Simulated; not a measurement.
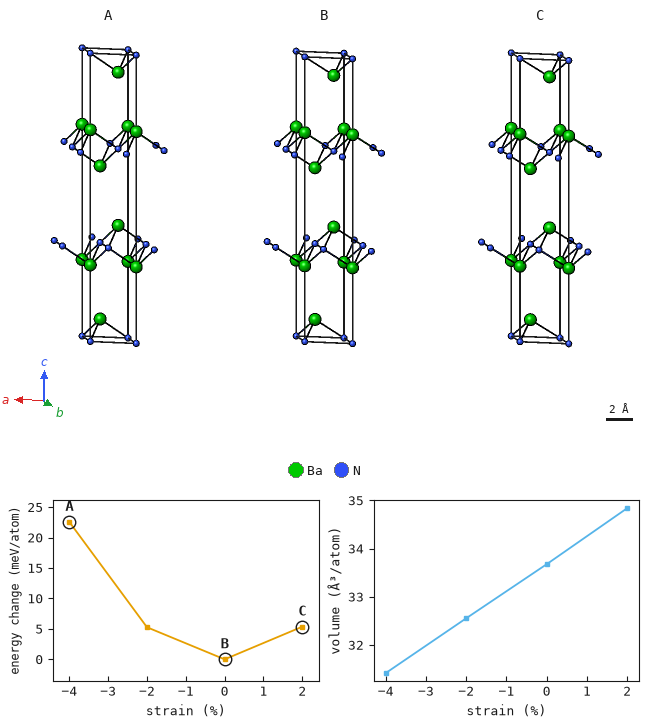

Members of a series of calculations on a crystal of Ba2N (set up in R-3m), marked on the first curve. A ball-and-stick model of the cell of the calculation, seen from a free direction.

Computed with DFT PBE+D3(BJ), scalar-relativistic, plane waves, PAW. Settings: plane-wave cutoff 420 eV; k-point mesh 12 × 12 × 2; occupations gaussian; smearing width 0.1 eV; no spin polarisation.

> Which kind of strain is it, and how does the structure respond?

Biaxial strain in the a–b plane, c and atoms relaxed. A (strain −4.0 %): energy change 22.6 meV/atom, volume 31.42 Å³ per atom. B (strain 0.0 %): energy change 0.0 meV/atom, volume 33.68 Å³ per atom. C (strain 2.0 %): energy change 5.4 meV/atom, volume 34.84 Å³ per atom. The rest compares A with C. The volume changes by +10.9 %, with a = b 3.806 → 4.043 Å (+6.3 %), c 22.544 → 22.146 Å (−1.8 %). Some distances before and after: Ba–N 2.676 → 2.762 Å.

Wall-clock times with 9 atoms in the input, where recorded: PBE+D3(BJ) single point, 34 s; PBE+D3(BJ) cell relaxation (3 runs), 2.3 to 2.4 min each. They ran on one thread (processor not recorded). Each time covers all that its run computed. The program was a development build.
